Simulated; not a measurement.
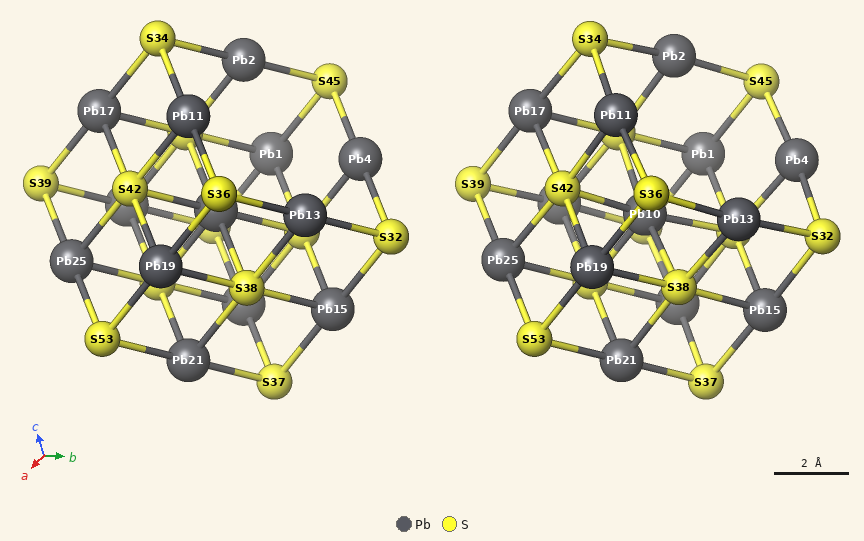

Two geometries of a defect cell of composition Pb27S26 (cell charge +2), drawn at one scale. One is the start of a relaxation, the other its converged end. Style: ball-and-stick. Shown: the atoms within 5.8 Å of the atom that moves most (axes of the cell of the calculation (origin shifted)), from a free direction.

The calculation used DFT, PBE, plane-wave PAW, default files, scalar-relativistic. (plane-wave cutoff 420 eV; k-point mesh 2 × 2 × 2; occupations fermi dirac; smearing width 0.01 eV; no spin polarisation; atoms relaxed in a fixed cell; force threshold 0.03 eV/Å; at most 40 steps)

> Which geometry has the lower energy?

The right one is the relaxed one. After 7 accepted moves (9 points after the start) the energy has fallen by 0.186 eV per cell of the calculation. The largest force component goes from 0.33 to 0.0034 eV/Å. The line search rejected the trial steps at points 6, 7 of the run, counted from 0. The largest moves, 0.15 Å, are those of Pb atoms. By element the largest moves are Pb 0.15 Å, S 0.03 Å. The cell doesn't change. Among the contacts that change: Pb–S 2.966 → 2.777 Å, Pb–S 2.966 → 3.006 Å, Pb–S 2.966 → 2.938 Å, Pb–S 2.966 → 2.981 Å. Among the angles between lasting bonds that change: S–Pb–S 180.0° → 173.6°, S–Pb–S 90.0° → 93.2°. Cost: 5.5 min on 4 threads of Arm Neoverse V1, on a shared host, peak memory 6.6 GiB.

Limits of the set-up: the cell is charged, on a uniform background, and energies carry no finite-size correction.
